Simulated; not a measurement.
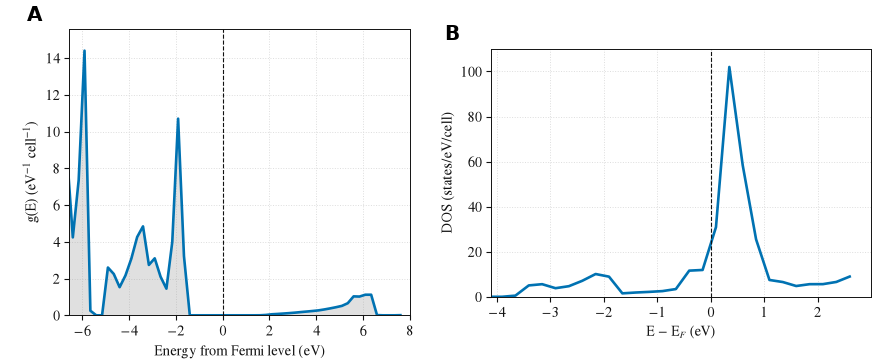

Two computed total densities of states (energies from the Fermi level, put mid-gap where there is a gap).

Match each plot to its system.
1. CdF2, space group Fm-3m (No. 225), 3 atoms in the cell, a database entry, rescaled; PBE, the program
2. Ce2Sb, space group I4/mmm (No. 139), 6 atoms in the cell; PBE, no spin polarisation, the program

A is 1 (CdF2: gap 3.1 eV, 3 atoms in the cell); B is 2 (Ce2Sb: metal, 6 atoms in the cell).

Cost: of two timed runs behind this (inputs of 3 to 6 atoms), the shorter took 16 s of wall time and the longer 45 s, on one thread (processor not recorded). The program was a development build.
